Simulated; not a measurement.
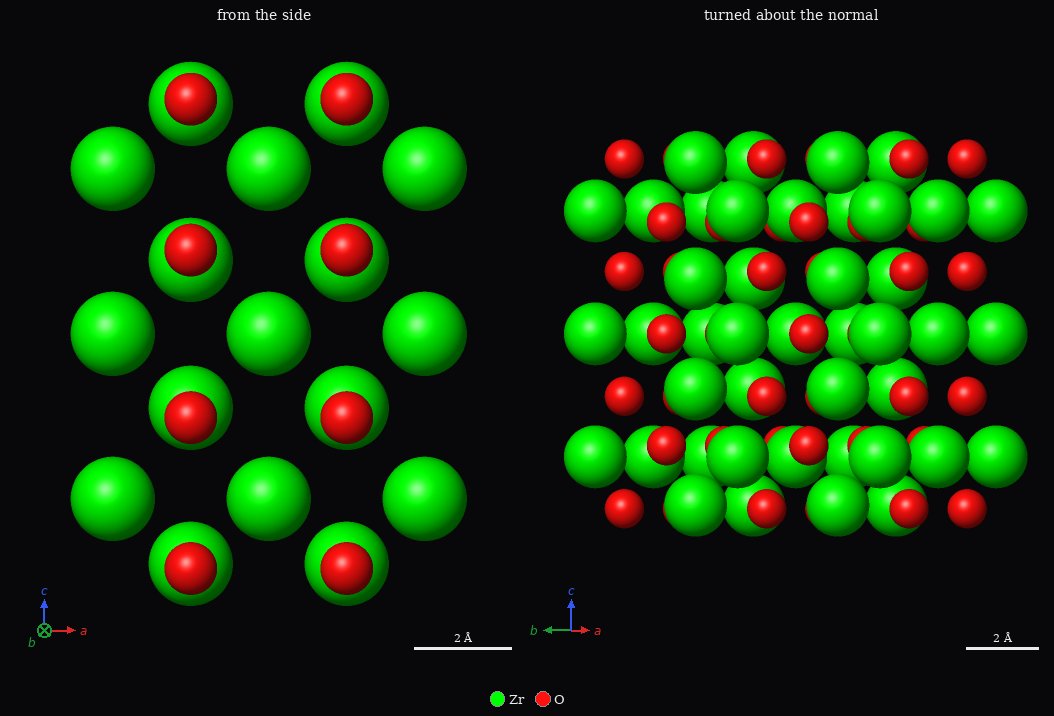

A spheres-only picture of a periodic slab, seen from the side and turned about the normal. The surface normal points up in side views; the vacuum is left out. 2×2 cells are drawn in the plane, with atoms at the edges repeated.

The cell holds 7 Zr, 7 O. The slab was cut from bulk ZrO (Fm-3m).

> How is each face terminated?

The top face ends in O and Zr, the bottom face in O and Zr. The two faces are alike.

> Estimate the thickness.

About 10 Å from the lowest to the highest atom.

> Give the sequence of planes from the top.

Seven planes: ZrO / ZrO / ZrO / ZrO / ZrO / ZrO / ZrO.

> On which plane does the slab lie?

(1 1 0).

Electronic-structure method: DFT r2SCAN, scalar-relativistic, plane waves, PAW. Parameters: a 500 eV plane-wave basis, the zone sampled with 11×8×1 points, Gaussian smearing of 0.1 eV, no spin polarisation.

> Estimate the work function for the two faces.

3.58 eV on both faces.

The structure comes from a structure based on an entry of the Crystallography Open Database, from which, or from its relaxed cell, a slab was cut. The atoms were relaxed in a fixed cell with the program, DFT r2SCAN, scalar-relativistic, plane waves, PAW.

Timing: the r2SCAN relaxation behind this (14 atoms in its input) needed 22 min of wall time on one thread (processor not recorded). The program was a development build.
